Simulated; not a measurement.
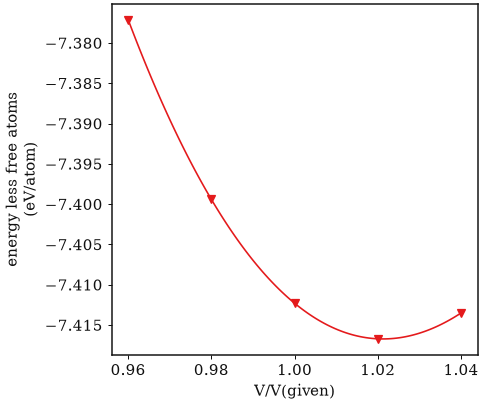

The picture above shows the energy less free atoms against V/V(given).

Calculation: periodic Kohn-Sham DFT of a crystal at fixed atoms, scaled to the stated factor times the given cell; pressure positive in compression, energy less spherical unpolarised free atoms. Level: PBE.

Q: For which of these solids was it computed?
A. CsBr, Pm-3m (No. 221), 39.4 Å³/atom
B. AlIr, Pm-3m (No. 221), 13.4 Å³/atom
C. CsH, Fm-3m (No. 225), 32.4 Å³/atom

A: B, AlIr: energy less free atoms from −7.4167 eV/atom to −7.3771 eV/atom, V0 13.71 Å³/atom, B0 230 GPa. The others give: CsBr, energy less free atoms from −2.9999 eV/atom to −2.9731 eV/atom; CsH, energy less free atoms from −2.2720 eV/atom to −2.2659 eV/atom, V0 33.31 Å³/atom, B0 9.03 GPa.

For AlIr, limits of the calculation: no spin-orbit coupling on heavy atoms.

For CsBr, limits of the calculation: no spin-orbit coupling on heavy atoms; the volumes run don't bracket the minimum of the energy, so any equilibrium value is extrapolated.

For CsH, limits of the calculation: no spin-orbit coupling on heavy atoms.

Run times: 15 timed runs behind this (inputs of 2 atoms) needed 3 to 24 s of wall time each (median 5.8 s), on one thread of various Arm Neoverse and Intel Xeon processors. Launch command: `dft run input.yaml --threads 1 --pin off --max-ram 2048MiB --backend cpu --events-out ev --progress --plain --runs-dir out`. The hosts were shared, and the program was a development build.
